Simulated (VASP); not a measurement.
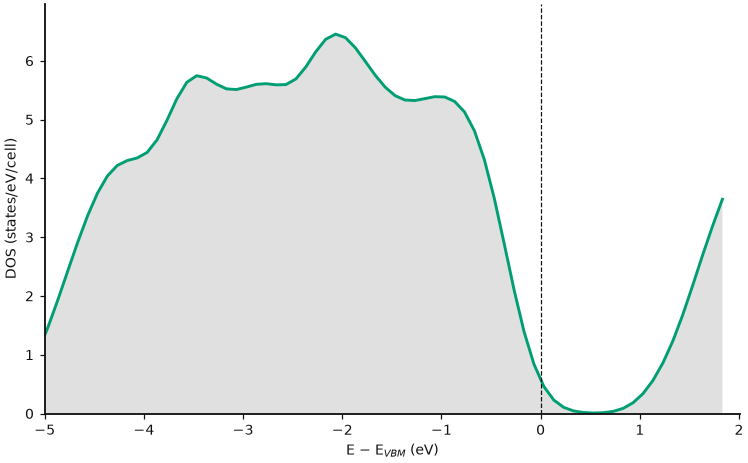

Density of states. Energies are counted from the top of the valence band. The DOS curve is built from the levels of the k mesh with Gaussians 0.55 eV wide, which also blur the band edges; ripples of that width can come from the mesh.

System: GeSe, space group Pnma (No. 62), 8 atoms in the cell.

Space group Pnma (No. 62). a = 10.966 Å, b = 3.883 Å, c = 4.420 Å, α = 90.00°, β = 90.00°, γ = 90.00°
```
atom  site  symmetry       x       y       z
  Ge    4c       .m.  0.1234  0.7500  0.8875
  Se    4c       .m.  0.8549  0.7500  0.5019
```

VASP; TB-mBJ, VASP PAW PBE potentials, release 64 (Ge_d, Se), no spin polarisation, no spin-orbit coupling, 4×8×6 k mesh, 520 eV cutoff, Gaussian smearing of 0.03 eV.

Metal or insulator, going by the density of states?

Answer. There is a gap; over the k points computed it is 1.07 eV (indirect; the smallest direct gap on the k mesh is 1.27 eV).

The PAW data sets were made with another functional. Spin-orbit coupling is left out, which matters for Se and Ge. This is a model potential built to give gaps, with no total energy. The cell was derived from a database entry in an earlier step, so it needn't be the measured one.

Timing: the TB-mBJ band structure behind this (8 atoms in its input) took 19 min of wall time on 2 MPI ranks of Intel Xeon Platinum 8559C (Emerald Rapids). Launch command: `mpirun -np 2 vasp_std > vasp.out`. The host was shared with other jobs, which can slow a run.
